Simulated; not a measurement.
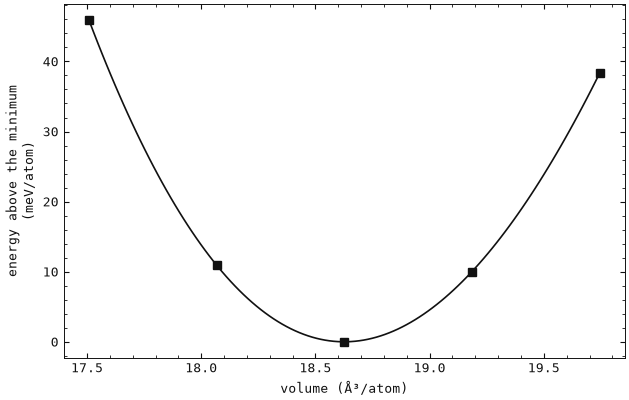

The figure shows the energy above the minimum against volume.

Calculation: third-order Birch-Murnaghan fit to density functional energies at scaled volumes of the given relaxed cell, shape and atoms relaxed at each volume (as far as symmetry leaves them free); energies count from the fitted minimum; plane waves with PAW datasets, Γ-centred k mesh. Level: r2SCAN, no spin polarisation.

**For which of these solids was it computed?**
A. MgO, Fm-3m (No. 225)
B. InSb, F-43m (No. 216)
C. Ta, Fm-3m (No. 225)

C, Ta: energy above the minimum from 0.0 meV/atom to 45.9 meV/atom, V0 18.63 Å³/atom, B0 200 GPa. The others give: InSb, energy above the minimum from 0.0 meV/atom to 19.6 meV/atom, V0 35.22 Å³/atom, B0 43.4 GPa; MgO, energy above the minimum from 0.0 meV/atom to 19.4 meV/atom, V0 9.291 Å³/atom, B0 167 GPa.

For InSb, limits of the calculation: a crossing between the sampled k points may be missed; the gap is small or closes, and spin-orbit coupling could change it.

Wall times, where recorded: r2SCAN single point (12 runs), 2.1 to 20 s each; r2SCAN cell relaxation (3 runs), 8.3 to 30 s each. They ran on one thread of Arm Neoverse V1 or Intel Xeon 6975P-C (Granite Rapids). This isn't a like-for-like benchmark. The hosts were shared with other jobs. The program was a development build.
